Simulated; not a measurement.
The coordinates of a crystal:

```
P As
1.0
    11.65249    0.00000    0.00000
     0.00000    3.60309    0.00000
    -0.35297    0.00000    4.49797
P As
4 4
Cartesian
  1.0697 0.0000 0.3646
  4.4036 1.8015 4.1333
  6.8959 1.8015 0.3646
  10.2298 0.0000 4.1333
  4.3793 0.0000 2.6335
  1.0939 1.8015 1.8645
  10.2056 1.8015 2.6335
  6.9202 0.0000 1.8645
```

What would you see if this were drawn?

The material is AsP. The lattice is base-centred monoclinic and the space group C2/m (No. 12). Cell content 4 As, 4 P; Z = 4. P is coordinated by two As and one P in a trigonal pyramidal arrangement (2.34 Å to As, 2.26 Å to P). Each As atom has two P and one As in a trigonal pyramidal arrangement (2.34 Å to P, 2.65 Å to As) around it. The contacts within bonding distance build AsP layers parallel to (100).

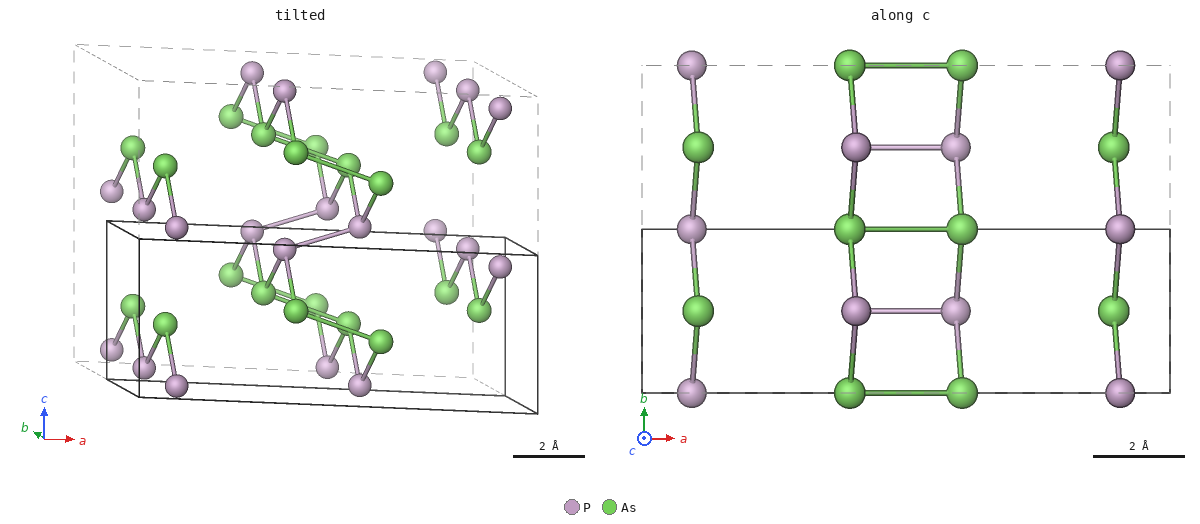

Structure drawing (ball-and-stick), viewed slightly off an axis and along the c axis. The solid box is one conventional unit cell, and 1×2×2 cells are shown. Colours: arsenic green, phosphorus pink.

The structure comes from a structure listed in the Materials Project. The cell was then strained or its atoms displaced on purpose. It was the input of a calculation with the program.

At this level of theory the cell isn't at rest (force components up to 0.9 eV/Å), so its distances can differ from those at equilibrium, the more so the softer the solid.

Time and hardware: the PBEsol single point behind this (4 atoms in its input) took 24 s (wall time) on one thread (processor not recorded). Command: `dft run input.yaml --threads 1 --pin off --max-ram 1331MiB --backend cpu --events-out ev --progress --plain --runs-dir out`. The program was a development build.
